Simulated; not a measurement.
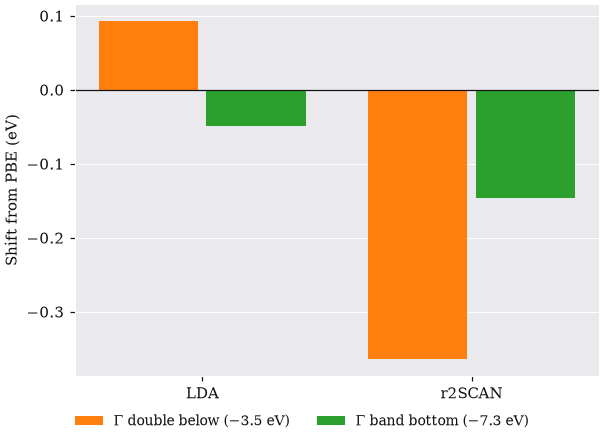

Levels near the Fermi level of bcc Ag, space group Im-3m (No. 229), 1 atom in the primitive cell (cubic a = 3.311 Å), a metal, by three methods on one cell, as shifts from PBE. Each level is counted from the Fermi level of its run and named by k point, degeneracy (spin aside) and side; the legend gives its PBE energy; the band bottom is the lowest valence level above the core-like shells.

### Which method departs most from PBE, and how?

r2SCAN: it moves Γ double below by −0.36 eV and Γ band bottom by −0.15 eV. At these levels the other method stays within 0.09 eV of PBE.

### How does the occupied bandwidth compare?

The Fermi level lies 7.37 eV (LDA), 7.32 eV (PBE) and 7.46 eV (r2SCAN) above the band bottom.

| method | Γ double below (eV) | Γ band bottom (eV) |
| --- | --- | --- |
| LDA | −3.37 | −7.37 |
| PBE | −3.46 | −7.32 |
| r2SCAN | −3.82 | −7.46 |

Settings. LDA: all-electron LAPW, 11×11×11 k mesh, Fermi-Dirac smearing of 0.05 eV. PBE: all-electron LAPW, 11×11×11 k mesh, Fermi-Dirac smearing of 0.05 eV. r2SCAN: all-electron LAPW, 11×11×11 k mesh, Fermi-Dirac smearing of 0.05 eV. No run carries moments or holds spin-orbit coupling.

This isn't the form of Ag at room conditions, which is fcc. The Fermi levels are those of this mesh and smearing.

Wall times: LDA single point, 3.9 s on one thread of Arm Neoverse V1; r2SCAN single point, 5.3 s on one thread of Arm Neoverse V1; PBE single point, 5.8 s on one thread of Intel Xeon Platinum 8259CL (Skylake/Cascade Lake). Each time covers all that its run computed. The hosts were shared, so the times are rough. The program was a development build.
